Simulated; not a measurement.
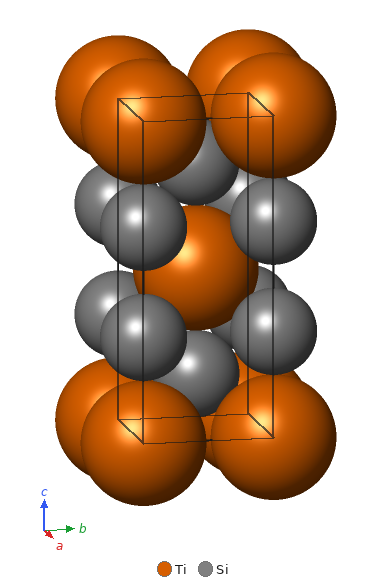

Space-filling representation of a periodic structure, projected slightly off an axis. The lines enclose the conventional unit cell; boundary atoms appear with their images.

TiSi₂, space group Immm (No. 71), a = 2.95 Å, b = 3.39 Å, c = 8.36 Å, α = 90.00°, β = 90.00°, γ = 90.00°.

Setup: unnamed code, DFT r2SCAN, scalar-relativistic, plane waves, PAW; a plane-wave cutoff of 500 eV, k-points about 0.18 Å⁻¹ apart, Gaussian smearing of 0.15 eV, no spin polarisation.

Classify it as metallic or gapped, with the value.

Answer. No gap: in this calculation bands cross the Fermi level.

How far is the cell from zero pressure?

Answer. The computed pressure is 0.0 GPa, close to zero.

Origin of the cell: a structure listed in the Materials Project. Earlier steps of the study may have refined or changed the cell and positions. It went into a calculation with the program.

Time and hardware: a run of the r2SCAN single point behind this (3 atoms in its input) took 45 s of wall time on one thread of Intel Xeon Platinum 8488C (Sapphire Rapids), with a peak memory of 0.9 GiB. The host was shared, and the program was a development build.
